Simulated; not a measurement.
**SnO: geometry relaxation (part 3 of 3)**

Continued. System: SnO (Cmc2₁, 8 atoms in the cell). Method: DFT with r2SCAN, PAW plane waves, no spin polarisation; cutoff 500 eV, 5×5×2 k-mesh, Fermi–Dirac smearing. The structure derives from an entry of the Crystallography Open Database.

## Output, continued
```
  k-point 17: bands = ["-13.2662", "-13.2662", "-13.2335", "-13.2335", "-12.7697", "-12.7697", "-12.7666", "-12.7666", "-12.7457", "-12.7457", "-12.7403", "-12.7403", "-12.6723", "-12.6723", "-12.6647", "-12.6647", "-12.6543", "-12.6543", "-12.6489", "-12.6489", "-10.2865", "-10.2865", "-10.0307", "-10.0307", "0.3712", "0.3712", "0.6260", "0.6260", "3.5650", "3.5650", "4.0329", "4.0329", "6.2606", "6.2606", "6.6967", "6.6967", "6.9265", "6.9265", "7.4222", "7.4222", "11.1160", "11.1160", "11.2899", "11.2899", "14.3113", "14.3113", "15.1529", "15.1529"]
--- Relaxed structure (9 steps of the walk, 8 accepted, 1 SCFs on fresh bases) ---
  F+E_penalty+E_count = -26429.38252139 eV   max|allowed force component| = 1.294e-3 eV/Å   (the final SCF, on the basis selected at the relaxed cell)
  cell:  # Å, volume = 143.4653 Å³
    - [2.6918297029182376, 2.692234261787691, 0.0]
    - [2.6918297029182376, -2.692234261787691, 0.0]
    - [0.0, 0.0, -9.898204942035724]
  atoms:
    - { symbol: Sn, position: [0.000134078111147495, -0.000134078111147495, 0.0055567959678368] }
    - { symbol: Sn, position: [-0.000134078111147495, 0.000134078111147495, 0.5055567959678368] }
    - { symbol: Sn, position: [0.4998695244641886, 0.5001304755358115, 0.7374447770868713] }
    - { symbol: Sn, position: [0.5001304755358115, 0.4998695244641886, 0.23744477708687128] }
    - { symbol: O, position: [0.49986833710503314, 1.0001250731609097, 0.6214992134726459] }
    - { symbol: O, position: [0.5001316628949666, -0.00012507316090981657, 0.12149921347264596] }
    - { symbol: O, position: [-0.00012507316090981657, 0.5001316628949666, 0.6214992134726459] }
    - { symbol: O, position: [1.0001250731609097, 0.49986833710503314, 0.12149921347264596] }
```

## Trajectory as extended XYZ (Å, eV, eV/Å), 10 frames, from step=1 to step=10
```
8
Lattice="2.5308 2.8952 0.0000 2.5308 -2.8952 0.0000 0.0000 0.0000 -11.2569" Properties=species:S:1:pos:R:3:forces:R:3 step=1 energy=-26421.33438 pressure_GPa=3.72
Sn    0.0000    0.0000    0.0000    0.0000   0.4274  -2.1453
Sn    0.0000    0.0000   -5.6285    0.0000  -0.4274  -2.1453
Sn    2.5308   -0.3416   -8.3977    0.0000   1.3843   0.3503
Sn    2.5308    0.3416   -2.7692    0.0000  -1.3843   0.3503
O     3.4419   -1.4476   -6.9793    8.4439  -0.4255   0.8975
O     1.6197    1.4476   -1.3508   -8.4439   0.4255   0.8975
O     1.6197   -1.4476   -6.9793   -8.4439  -0.4255   0.8975
O     3.4419    1.4476   -1.3508    8.4439   0.4255   0.8975
8
Lattice="2.5646 2.8178 0.0000 2.5646 -2.8178 0.0000 0.0000 0.0000 -10.9183" Properties=species:S:1:pos:R:3:forces:R:3 step=2 energy=-26427.69708 pressure_GPa=1.31
Sn    0.0000    0.0704   -0.1607    0.0000   0.3223  -0.2689
Sn    0.0000   -0.0704   -5.6199    0.0000  -0.3223  -0.2689
Sn    2.5646   -0.2307   -8.0238    0.0000   0.8655   0.2971
Sn    2.5646    0.2307   -2.5647    0.0000  -0.8655   0.2971
O     3.6809   -1.4142   -6.7496    3.2963  -0.2512  -0.0141
O     1.4482    1.4142   -1.2904   -3.2963   0.2512  -0.0141
O     1.4482   -1.4142   -6.7496   -3.2963  -0.2512  -0.0141
O     3.6809    1.4142   -1.2904    3.2963   0.2512  -0.0141
8
Lattice="2.6243 2.6784 0.0000 2.6243 -2.6784 0.0000 0.0000 0.0000 -10.7711" Properties=species:S:1:pos:R:3:forces:R:3 step=3 energy=-26429.04920 pressure_GPa=3.80
Sn    0.0000    0.1260   -0.1778    0.0000  -0.3375   0.8598
Sn    0.0000   -0.1260   -5.5634    0.0000   0.3375   0.8598
Sn    2.6243   -0.1234   -7.8556    0.0000   0.5872  -0.5600
Sn    2.6243    0.1234   -2.4701    0.0000  -0.5872  -0.5600
O     3.8762   -1.3616   -6.6790    0.8630  -0.4122  -0.1498
O     1.3725    1.3616   -1.2934   -0.8630   0.4122  -0.1498
O     1.3725   -1.3616   -6.6790   -0.8630  -0.4122  -0.1498
O     3.8762    1.3616   -1.2934    0.8630   0.4122  -0.1498
8
Lattice="2.6803 2.6869 0.0000 2.6803 -2.6869 0.0000 0.0000 0.0000 -10.5231" Properties=species:S:1:pos:R:3:forces:R:3 step=4 energy=-26429.35256 pressure_GPa=0.04
Sn    0.0000    0.0399   -0.1255    0.0000  -0.0276   0.1112
Sn    0.0000   -0.0399   -5.3870    0.0000   0.0276   0.1112
Sn    2.6803   -0.0374   -7.6934    0.0000   0.0116  -0.1062
Sn    2.6803    0.0374   -2.4319    0.0000  -0.0116  -0.1062
O     4.0207   -1.3810   -6.5399   -0.0060   0.0084  -0.0025
O     1.3398    1.3810   -1.2784    0.0060  -0.0084  -0.0025
O     1.3398   -1.3810   -6.5399    0.0060   0.0084  -0.0025
O     4.0207    1.3810   -1.2784   -0.0060  -0.0084  -0.0025
8
Lattice="2.6850 2.6850 0.0000 2.6850 -2.6850 0.0000 0.0000 0.0000 -10.3103" Properties=species:S:1:pos:R:3:forces:R:3 step=5 energy=-26429.37052 pressure_GPa=-0.23
Sn    0.0000   -0.0329   -0.0956    0.0000   0.0177  -0.0216
Sn    0.0000    0.0329   -5.2508    0.0000  -0.0177  -0.0216
Sn    2.6850    0.0330   -7.5646    0.0000  -0.0218   0.0161
Sn    2.6850   -0.0330   -2.4094    0.0000   0.0218   0.0161
O     4.0286   -1.3110   -6.4080   -0.0136  -0.0070   0.0028
O     1.3414    1.3110   -1.2529    0.0136   0.0070   0.0028
O     1.3414   -1.3110   -6.4080    0.0136  -0.0070   0.0028
O     4.0286    1.3110   -1.2529   -0.0136   0.0070   0.0028
8
Lattice="2.6899 2.6850 0.0000 2.6899 -2.6850 0.0000 0.0000 0.0000 -9.9194" Properties=species:S:1:pos:R:3:forces:R:3 step=6 energy=-26429.38604 pressure_GPa=-0.10
Sn    0.0000   -0.0122   -0.0501    0.0000   0.0322  -0.1012
Sn    0.0000    0.0122   -5.0098    0.0000  -0.0322  -0.1012
Sn    2.6899    0.0094   -7.3190    0.0000  -0.0265   0.0850
Sn    2.6899   -0.0094   -2.3594    0.0000   0.0265   0.0850
O     4.0385   -1.3388   -6.1654   -0.0418   0.0214   0.0081
O     1.3414    1.3388   -1.2057    0.0418  -0.0214   0.0081
O     1.3414   -1.3388   -6.1654    0.0418   0.0214   0.0081
O     4.0385    1.3388   -1.2057   -0.0418  -0.0214   0.0081
8
Lattice="2.6956 2.6996 0.0000 2.6956 -2.6996 0.0000 0.0000 0.0000 -9.8574" Properties=species:S:1:pos:R:3:forces:R:3 step=7 energy=-26429.38589 pressure_GPa=0.17 accepted=F
Sn    0.0000    0.0060   -0.0593    0.0000  -0.0046   0.1232
Sn    0.0000   -0.0060   -4.9880    0.0000   0.0046   0.1232
Sn    2.6956   -0.0039   -7.2652    0.0000  -0.0060  -0.1165
Sn    2.6956    0.0039   -2.3365    0.0000   0.0060  -0.1165
O     4.0430   -1.3557   -6.1262    0.0044   0.0061  -0.0033
O     1.3483    1.3557   -1.1975   -0.0044  -0.0061  -0.0033
O     1.3483   -1.3557   -6.1262   -0.0044   0.0061  -0.0033
O     4.0430    1.3557   -1.1975    0.0044  -0.0061  -0.0033
8
Lattice="2.6915 2.6910 0.0000 2.6915 -2.6910 0.0000 0.0000 0.0000 -9.9018" Properties=species:S:1:pos:R:3:forces:R:3 step=8 energy=-26429.38823 pressure_GPa=-0.01
Sn    0.0000   -0.0029   -0.0543    0.0000   0.0053  -0.0129
Sn    0.0000    0.0029   -5.0052    0.0000  -0.0053  -0.0129
Sn    2.6915    0.0025   -7.3025    0.0000  -0.0044   0.0108
Sn    2.6915   -0.0025   -2.3517    0.0000   0.0044   0.0108
O     4.0377   -1.3439   -6.1540   -0.0055   0.0026   0.0011
O     1.3453    1.3439   -1.2031    0.0055  -0.0026   0.0011
O     1.3453   -1.3439   -6.1540    0.0055   0.0026   0.0011
O     4.0377    1.3439   -1.2031   -0.0055  -0.0026   0.0011
8
Lattice="2.6918 2.6922 0.0000 2.6918 -2.6922 0.0000 0.0000 0.0000 -9.8982" Properties=species:S:1:pos:R:3:forces:R:3 step=9 energy=-26429.38827 pressure_GPa=-0.00
Sn    0.0000    0.0007   -0.0550    0.0000  -0.0005   0.0009
Sn    0.0000   -0.0007   -5.0041    0.0000   0.0005   0.0009
Sn    2.6918   -0.0007   -7.2994    0.0000   0.0004  -0.0007
Sn    2.6918    0.0007   -2.3503    0.0000  -0.0004  -0.0007
O     4.0377   -1.3468   -6.1517    0.0002   0.0003  -0.0001
O     1.3459    1.3468   -1.2026   -0.0002  -0.0003  -0.0001
O     1.3459   -1.3468   -6.1517   -0.0002   0.0003  -0.0001
O     4.0377    1.3468   -1.2026    0.0002  -0.0003  -0.0001
8
Lattice="2.6918 2.6922 0.0000 2.6918 -2.6922 0.0000 0.0000 0.0000 -9.8982" Properties=species:S:1:pos:R:3:forces:R:3 step=10 energy=-26429.38252 pressure_GPa=0.01
Sn    0.0000    0.0007   -0.0550    0.0000  -0.0005   0.0013
Sn    0.0000   -0.0007   -5.0041    0.0000   0.0005   0.0013
Sn    2.6918   -0.0007   -7.2994    0.0000   0.0004  -0.0010
Sn    2.6918    0.0007   -2.3503    0.0000  -0.0004  -0.0010
O     4.0377   -1.3468   -6.1517    0.0002   0.0003  -0.0001
O     1.3459    1.3468   -1.2026   -0.0002  -0.0003  -0.0001
O     1.3459   -1.3468   -6.1517   -0.0002   0.0003  -0.0001
O     4.0377    1.3468   -1.2026    0.0002  -0.0003  -0.0001
```

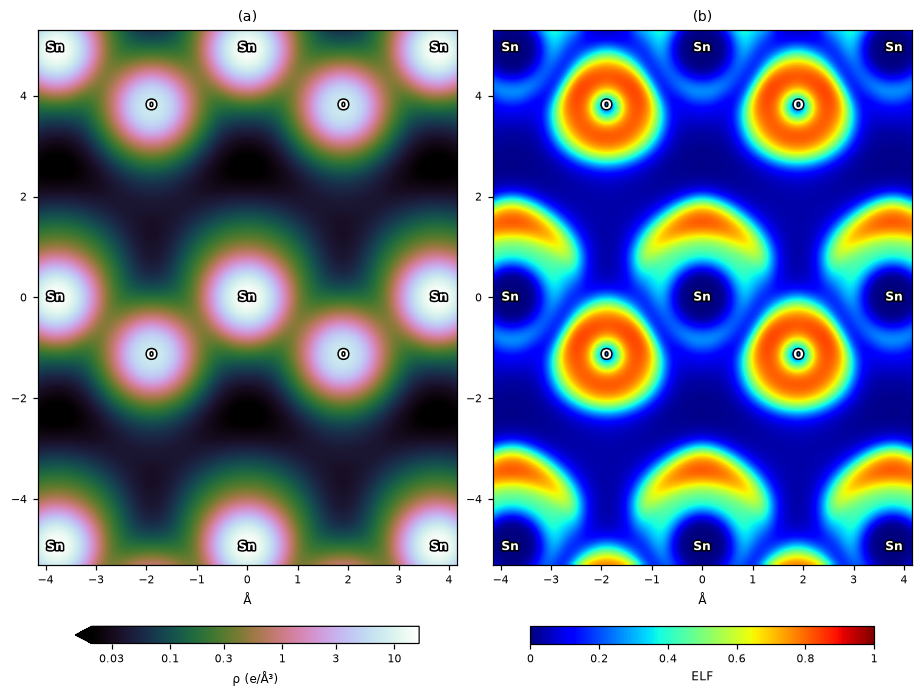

Figure 1. (a) valence pseudo-density; (b) electron localisation function on the (100) plane of the calculation cell. The plane passes through Sn and O nuclei. Sn–O (2.22 Å): the density is about 0.47 e/Å³ at the midpoint; the ELF is about 0.20 at the midpoint. Away from the nuclei the density in this plane falls to 0.02 e/Å³ at its lowest. The fields are those of the smooth PAW valence density.

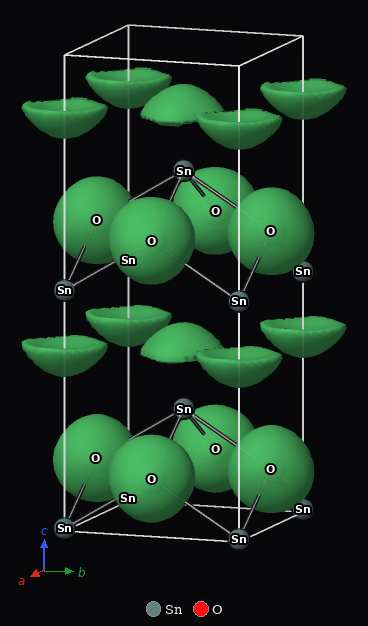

Figure 2. Isosurface of the ELF at 0.65 (green), seen slightly off an axis. Only the valence region is drawn (cores and ρ < 0.01 e/Å³ removed). Sticks mark near contacts. The outline is the calculation cell. Values along some short contacts: Sn–O (2.22 Å): the ELF is about 0.20 at the midpoint.

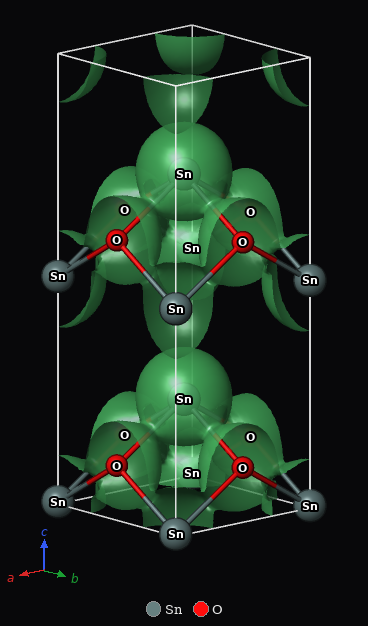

Figure 3. Isosurface of the valence pseudo-density at 0.4 e/Å³ (green), seen at an oblique angle. Sticks mark near contacts. The outline is the calculation cell. At this value the density is joined into sheets; it holds about 80 % of the electrons treated as valence (semicore included). On the grid the lowest density along these lines, outside the cores, is 0.47 e/Å³ (Sn–O, 2.22 Å).

The run was set up as follows.

## Input file
```yaml
crystal:
  lattice:
    - [2.53077852, 2.89521062, 0.0]
    - [2.53077852, -2.89521062, 0.0]
    - [0.0, 0.0, -11.25690284]
  atoms:
    - { symbol: Sn, position: [0.0, 0.0, 0.0] }
    - { symbol: Sn, position: [0.0, 0.0, 0.5] }
    - { symbol: Sn, position: [0.441, 0.559, 0.746] }
    - { symbol: Sn, position: [0.559, 0.441, 0.246] }
    - { symbol: O, position: [0.43, 0.93, 0.62] }
    - { symbol: O, position: [0.57, 0.07, 0.12] }
    - { symbol: O, position: [0.07, 0.57, 0.62] }
    - { symbol: O, position: [0.93, 0.43, 0.12] }
  symmetry: { tolerance: 0.0003 }
kpoints:
  mp_grid: { grid: [5, 5, 2], shift: [0, 0, 0] }
magnetization:
  spin_polarized: false
scf:
  occupations: { method: fermi_dirac }
hamiltonian:
  pseudopotentials: { kind: paw }
  xc: r2scan
basis:
  ecutwfc: 500
output:
  forces: true
  stress: true
  eigenvalues: true
  write_density: true
  write_potential: true
  elf: true
  volumetric_format: npy
relax:
  max_steps: 40
  cell: {}
```

Command:
```bash
dft run input.yaml --threads 1 --pin off --max-ram 2560MiB --backend cpu --events-out ev --progress --plain --runs-dir out
```

## Key numbers

| quantity | value |
| --- | --- |
| outcome | converged |
| space group (tolerance 0.01 Å) | Cmc2₁ (36) → P4/nmm (129) |
| electrons treated | 80 |
| free energy | −26429.3825 eV |
| Fermi energy | 9.954 eV |
| pressure | 0.01 GPa |
| final volume | 143.47 Å³ |
| largest force (length of the vector) at the end | 0.001 eV/Å |
| final cell | a = 3.807 Å, b = 3.807 Å, c = 9.898 Å, α = 90.00°, β = 90.00°, γ = 90.01° |
| hardware | 1 thread of Arm Neoverse V1, 24 GiB of memory available, shared host |
| wall time | 5.8 min |
| peak memory | 0.74 GiB |
